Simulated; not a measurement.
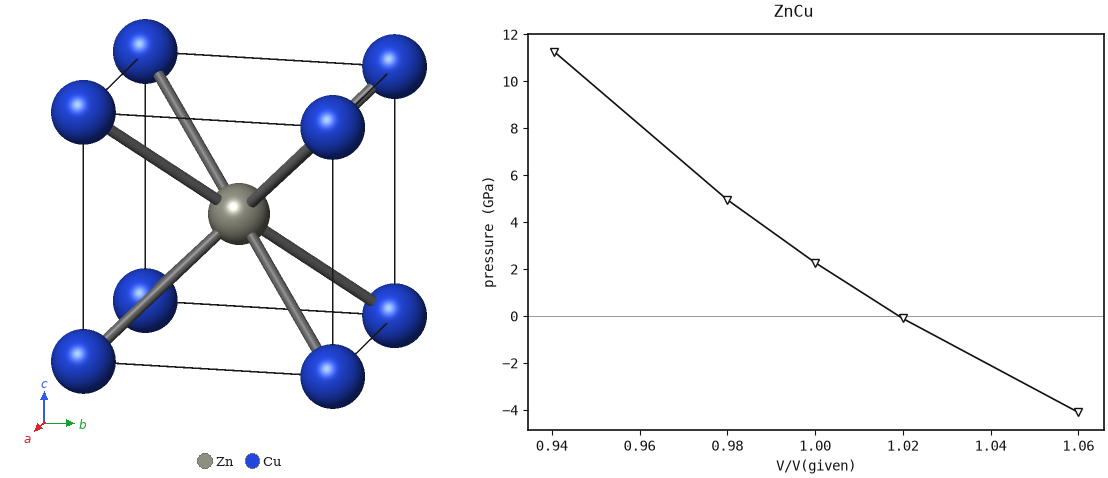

The picture above shows the pressure against V/V(given) for ZnCu, space group Pm-3m (No. 221). The conventional cell is drawn beside the plot.

Starting cell:
```
Zn Cu
1.0
     2.94500    0.00000    0.00000
     0.00000    2.94500    0.00000
     0.00000    0.00000    2.94500
Zn Cu
1 1
Direct
  0.50000 0.50000 0.50000
  0.00000 0.00000 0.00000
```

How it was computed, with an electronic-structure code: periodic Kohn-Sham DFT of a crystal at fixed atoms, scaled to the stated factor times the given cell; pressure positive in compression. Level: PBE.

- method: frozen-core PAW
- relativity: scalar
- k mesh: 14×14×14
- occupations: Fermi–Dirac
- smearing width: 0.08 eV
- wave cutoff: 420 eV
- PAW set: soft_2

V(given) is 12.77 Å³/atom.

Question: How does the pressure vary with V/V(given)?

Answer: It falls from 11.3 GPa at V/V(given) 0.941 to −4.1 GPa at 1.060, and changes sign near 1.019.

Question: What does the calculation give for the volume at zero pressure from a fit of the pressures?

Answer: 13 Å³/atom.

Question: What does the calculation give for the bulk modulus from that fit?

Answer: 116 GPa.

Cost: 5 timed runs behind this (inputs of 2 atoms) took 3.6 to 24 s of wall time each (median 4 s), on one thread (processor not recorded). The program was a development build.
